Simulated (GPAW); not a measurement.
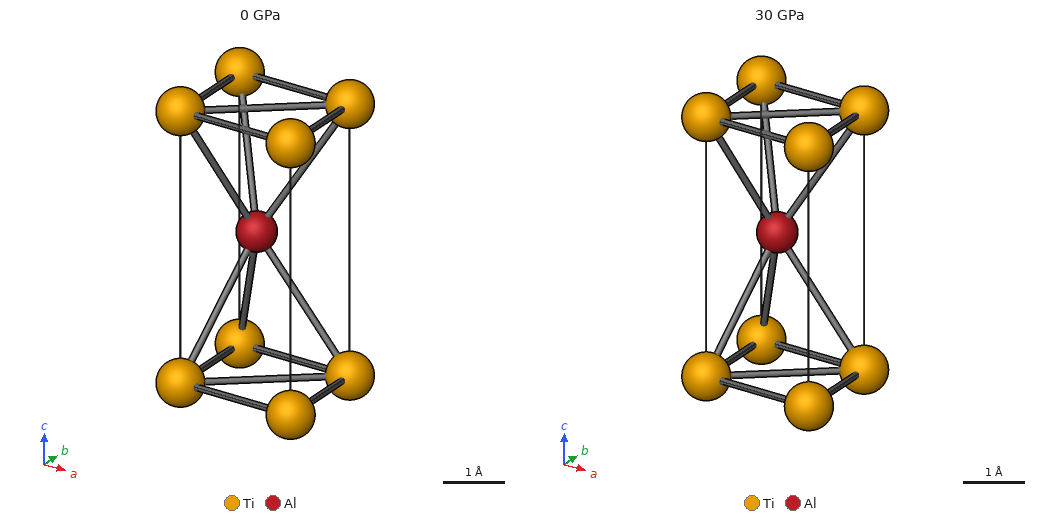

TiAl, space group P-6m2 (No. 187), relaxed (cell and atoms) under a series of hydrostatic pressures; the conventional cell is drawn at the lowest and the highest, to one scale (sticks follow a distance rule). The start was a structure listed in the Materials Project. It needn't be the stable form of this composition.

Alike in all runs: GPAW 26.7.0; functional PBEsol; potentials PAW data sets generated in the run's folder for this functional; cutoff 600 eV; k mesh 9 × 9 × 5 on the run's cell of 2 atoms; occupations fermi-dirac, width 0.05 eV; no spin polarisation; no spin-orbit coupling.

| pressure (GPa) | volume (Å³/atom) | a (Å) | c (Å) |
| --- | --- | --- | --- |
| 0.1 | 16.181 | 2.842 | 4.627 |
| 1.9 | ? | ? | ? |
| 4.9 | 15.535 | 2.795 | 4.591 |
| 9.9 | 14.981 | 2.757 | 4.551 |
| 20.0 | 14.097 | 2.697 | 4.477 |
| 30.0 | 13.404 | 2.647 | 4.417 |

Fit a third-order Birch-Murnaghan equation to the rows given and use it to fill in the volume that is left out.

The fit gives V0 = 16.19 Å³/atom, B0 = 110 GPa and B0′ = 3.9, which puts the volume at 1.9 GPa at 15.92 Å³/atom. The run gave volume 15.921 Å³/atom; a 2.825 Å; c 4.606 Å.

Which axis yields most up to 30 GPa?

The a axis: a −6.8 %, c −4.5 %, against −17.2 % in volume.

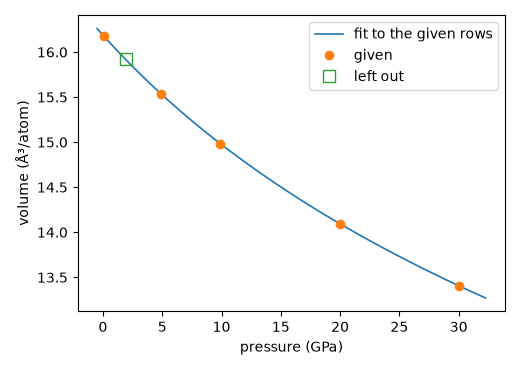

Volume against pressure, with the fit. The structure was kept in its own symmetry, so a change to another phase within this range wouldn't be seen.

Caveat: the grids may change between steps.

Cost: 6 timed runs behind this (PBEsol cell relaxation; inputs of 2 atoms) took 51 to 85 s of wall time each (median 73 s), on one thread of Intel Xeon Platinum 8259CL (Skylake/Cascade Lake). The hosts were shared with other jobs, which can slow a run.
